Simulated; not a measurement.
MgO (space group P6_3/mmc, No. 194): the input geometry of an electronic-structure calculation (not necessarily at equilibrium).

```
Mg O
1.0
     3.48638    0.00000    0.00000
    -1.74319    3.01929    0.00000
     0.00000    0.00000    4.17804
Mg O
2 2
Direct
  0.66667 0.33333 0.75000
  0.33333 0.66667 0.25000
  0.66667 0.33333 0.25000
  0.33333 0.66667 0.75000
```

Describe the stacking along c, with columns A (0, 0), B (1/3, 2/3), C (2/3, 1/3) of the hexagonal mesh.

Mg(B)+O(C) – O(B)+Mg(C) (two layers in 4.18 Å).

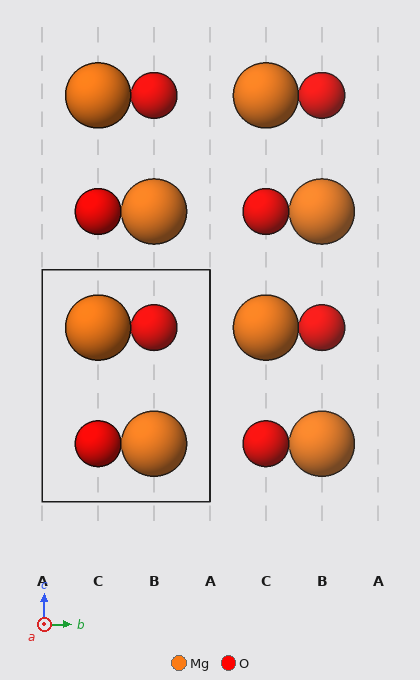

The picture looks along a close-packed row of the hexagonal mesh; c points upwards. The dashed lines mark the three columns A (0, 0), B (1/3, 2/3) and C (2/3, 1/3). The sequence starts with the first layer at or above the cell's origin.

Time and hardware: the PBEsol single point behind this (4 atoms in its input) needed 1.8 s (wall time) on one thread (processor not recorded). The program was a development build.
